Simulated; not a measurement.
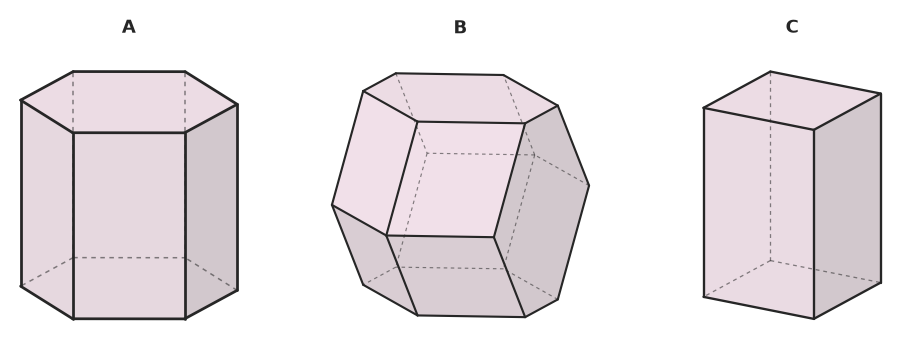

First Brillouin zones computed for the structures below (computed or model cells, partly hypothetical), each scaled to its frame and seen from the same direction (third Cartesian axis up).

**Match each zone to its crystal.**
1. GaSb, Fmm2 (No. 42), a = 4.45 Å, b = 8.20 Å, c = 7.56 Å, α = 90.00°, β = 90.00°, γ = 90.00°
2. TiO2, P4_2/mnm, No. 136, a = 4.56 Å, b = 4.56 Å, c = 2.94 Å, α = 90.00°, β = 90.00°, γ = 90.00°
3. Ge, No. 64, Cmce, a = 5.04 Å, b = 8.37 Å, c = 4.07 Å, α = 90.00°, β = 90.00°, γ = 90.00°

A is 3 (base-centred orthorhombic, a hexagonal prism); B is 1 (face-centred orthorhombic, an elongated dodecahedron); C is 2 (primitive tetragonal, a parallelepiped).

Run times: 3 timed runs behind this needed 16 s to 1.9 min of wall time each, on one thread of Intel Xeon 6975P-C (Granite Rapids), where recorded. Some shared hosts; development build.
